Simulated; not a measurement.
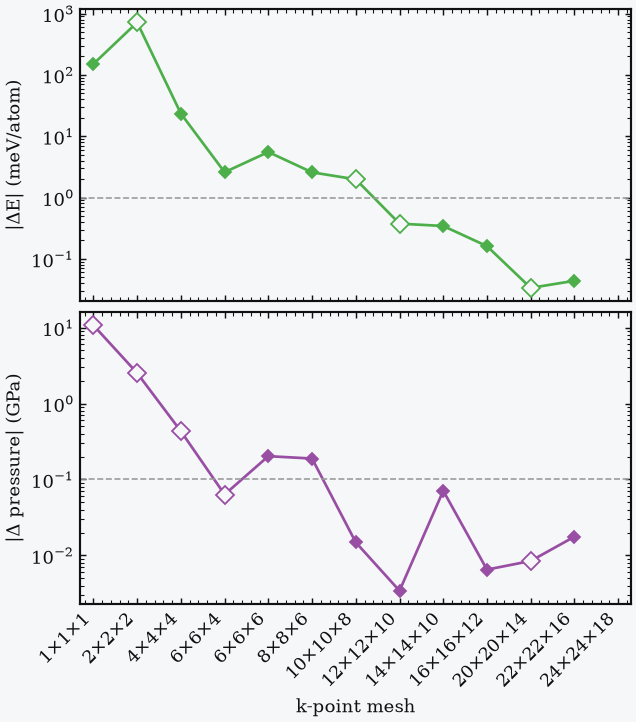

One cell, run at 13 values of the k-point mesh.
The run: TiSi (Cmmm, 2 atoms in the cell), by DFT PBE, scalar-relativistic, plane waves, PAW; cutoff 420 eV, Gaussian smearing of 0.1 eV.
ΔE is the free energy less its value at the densest setting, 24×24×18.
Dashed lines or grey bands mark the tolerance: 1 meV/atom and 0.1 GPa.
On logarithmic panels, open markers lie below the reference value and filled ones above.

> What is enough for the free energy to 1 meV/atom?

The free energy is within 1 meV/atom of the densest setting's value from 12×12×10 on. It is off by 150 meV/atom at 1×1×1, 720 meV/atom at 2×2×2, 2.6 meV/atom at 6×6×4 and 2 meV/atom at 10×10×8. The system is metallic at this level.

> And the pressure, to 0.1 GPa?

The pressure is within 0.1 GPa of the densest setting's value from 10×10×8 on. The agreement at 6×6×4 is by chance. It is off by 11 GPa at 1×1×1, 0.063 GPa at 6×6×4 and 0.19 GPa at 8×8×6.

Cost: 13 timed runs behind this (PBE single point; inputs of 2 atoms) needed 0.19 to 7.2 s of wall time each (median 0.77 s), on 2 threads (processor not recorded). The program was a development build.
